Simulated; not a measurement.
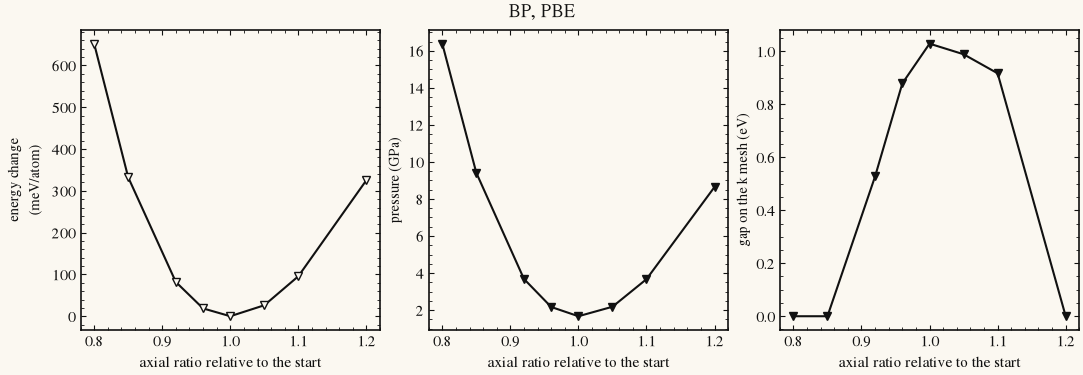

The picture above shows the energy change, pressure and gap on the k mesh against relative axial ratio for BP, space group P6_3mc (No. 186).

Cell as given: a = 3.188 Å, b = 3.188 Å, c = 5.290 Å, α = 90.00°, β = 90.00°, γ = 120.00°; 4 atoms.

Computed with an electronic-structure code: deformation of a crystal at fixed volume, lengths along the axis scaled against those across it, fractional coordinates fixed, by plane-wave density functional theory with PAW datasets, free energies less that of the undisturbed cell, pressure positive in compression; scalar-relativistic. Level: PBE, no spin polarisation.

wave cutoff 420 eV; k mesh 12×12×6; occupations Gaussian; smearing width 0.05 eV; k shift (0, 0, 0) (mesh steps); start as given; path axial; axis direction (0, 0, 1) (Cartesian unit vector).

The numbers behind the figure:

| axial ratio relative to the start | energy change (meV/atom) | pressure (GPa) | gap on the k mesh (eV) |
| --- | --- | --- | --- |
| 0.80 | 652 | 16.4 | 0.000 |
| 0.85 | 333 | 9.4 | 0.000 |
| 0.92 | 82 | 3.7 | 0.528 |
| 0.96 | 19 | 2.2 | 0.879 |
| 1.00 | 0 | 1.7 | 1.029 |
| 1.05 | 26 | 2.2 | 0.989 |
| 1.10 | 96 | 3.7 | 0.917 |
| 1.20 | 326 | 8.6 | 0.000 |

Keep in mind: gap closes along the scan on a mesh chosen for the insulator; reference crystal is not relaxed; the atomic fractions, and in a volume scan the shape, are frozen while scaling, which makes layered, chain and framework solids too stiff.

Cost: 8 of the runs behind this (PBE single point; inputs of 4 atoms) took 7.4 to 8.5 s of wall time each (median 8 s), on one thread (processor not recorded). The program was a development build.
